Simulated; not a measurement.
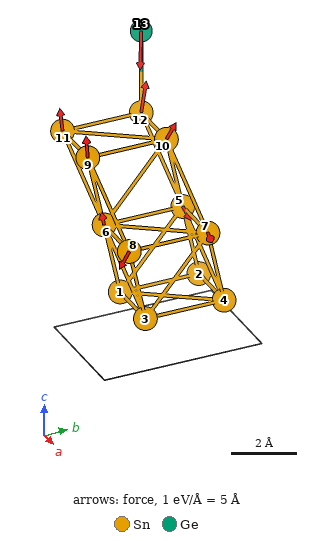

Starting geometry of a slab of composition Sn12Ge (cut from the I4/mmm phase) with the computed forces as red arrows. The picture is a ball-and-stick view of the cell of the calculation, outlined in the plane, without the vacuum, seen slightly off an axis.

Case: Ge put at a top Sn site. The slab is the (1 0 1) face of Sn with Ge on it. 4 atoms are held fixed.

All numbers below come from DFT PBE, scalar-relativistic, plane waves, PAW.

Input file:
```yaml
crystal:
  lattice:
    - [6.9621709817, 0.0, 0.0]
    - [-3.4810854908, 5.7835781781, 0.0]
    - [0.0, 0.0, 24.5598366634]
  atoms:
    - { symbol: Sn, position: [0.1811365792, 0.3622731584, 0.3460935069] }
    - { symbol: Sn, position: [0.1811365792, 0.8622731584, 0.3460935069] }
    - { symbol: Sn, position: [0.6811365792, 0.3622731584, 0.3460935069] }
    - { symbol: Sn, position: [0.6811365792, 0.8622731584, 0.3460935069] }
    - { symbol: Sn, position: [0.3524391277, 0.7048782554, 0.4523811249] }
    - { symbol: Sn, position: [0.3524391277, 0.2048782554, 0.4523811249] }
    - { symbol: Sn, position: [0.8524391277, 0.7048782554, 0.4523811249] }
    - { symbol: Sn, position: [0.8524391277, 0.2048782554, 0.4523811249] }
    - { symbol: Sn, position: [0.5231154314, 0.0462308628, 0.5588066419] }
    - { symbol: Sn, position: [0.5231154314, 0.5462308628, 0.5588066419] }
    - { symbol: Sn, position: [0.0231154314, 0.0462308628, 0.5588066419] }
    - { symbol: Sn, position: [0.0231154314, 0.5462308628, 0.5588066419] }
    - { symbol: Ge, position: [0.0231154314, 0.5462308628, 0.6646705381] }
basis:
  ecutwfc: 420
kpoints:
  mp_grid: { grid: [5, 5, 1] }
hamiltonian:
  xc: pbe
scf:
  occupations: { method: gaussian, width: 0.1 }
output:
  forces: true
  eigenvalues: true
  write_density: true
  write_potential: true
  elf: true
  volumetric_format: npy
relax:
  adjacent_minimum: "off"
  f_tol: 0.03
  max_steps: 70
  constraints: [{ sites: [0, 1, 2, 3] }]
efield:
  axis: 3
  dipole_correction: true
  ramp_width: 0.04
```

Command:
```bash
dft run input.yaml --threads 2 --pin off --max-ram 5120MiB --backend cpu --events-out ev --progress --plain --runs-dir out
```

### Is this structure relaxed? If not, where do the atoms go?

It isn't relaxed: the largest force vector, on Ge13, is 0.25 eV/Å. The final displacements follow the starting forces only in part (cosine between the two patterns 0.30). Over 15 accepted moves (16 points after the start) the energy falls by 1.367 eV per cell of the calculation. The largest force component left free by the constraints goes from 0.25 to 0.026 eV/Å. The line search rejected the trial step at point 14 of the run, counted from 0. The largest move is that of Ge13, 1.19 Å at 52° to the normal (−c side). By element the largest moves are Ge 1.19 Å, Sn 1.08 Å. The lattice vectors keep their values. Near-neighbour distances that change, for instance: Sn11–Ge13 4.261 → 2.742 Å, Sn8–Sn12 3.276 → 4.146 Å, Sn5–Sn9 3.276 → 3.850 Å, Sn11–Sn12 3.375 → 3.704 Å. Bond angles that change, for instance: Sn9–Sn12–Ge13 90.0° → 126.1°, Sn5–Sn12–Ge13 143.0° → 121.4°, Sn5–Sn12–Sn11 92.0° → 111.8°.

Limits of the set-up: the periodic images lie only 6.8 Å apart, so the values are limited by the cell's size.

Timing: the PBE relaxation behind this (13 atoms in its input) took 5.7 min (wall time) on 2 threads of AMD EPYC 9R45 (Zen 5), with a peak memory of 2 GiB. The host was shared, so the time is rough. The program was a development build.
